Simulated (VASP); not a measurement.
System: HgSe.

```
CELL_PARAMETERS angstrom
0.04502 -5.61386 -0.00122
-0.00709 -0.00122 -5.59905
2.82427 2.78442 0.00415
ATOMIC_POSITIONS crystal
Hg 0.50000 0.50000 0.00000
Hg 0.00000 0.00000 0.00000
Se 0.00000 0.50000 0.00000
Se 0.50000 0.00000 0.00000
```

Space group P-1; a structure from a database of computed crystals, not necessarily the ambient phase; changed on purpose from its base cell (strained and moved within a subgroup).

Computed with VASP, Kohn-Sham DFT of a periodic cell, PBEsol, VASP PAW PBE potentials, recommended.

What will maps of the valence pseudo-density and electron localisation function show?

Answer. Hg–Se (2.80 Å): ρ at the midpoint is about 0.31 e/Å³; the ELF is about 0.30 at the midpoint.

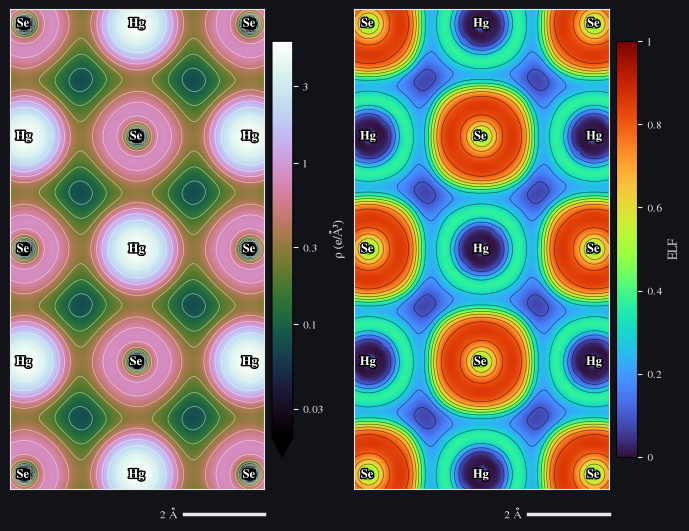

Computed valence pseudo-density and electron localisation function on the (001) plane of the standardised cell, in this order. 

In a PAW calculation such maps are meaningful between the atoms, not at the nuclei.

Time and hardware: the PBEsol single point behind this (2 atoms in its input) needed 3.7 min (wall time) on one MPI rank of Intel Xeon 6975P-C (Granite Rapids). Command: `mpirun -np 1 vasp_std > vasp.out`. The host was shared, so the time is rough.
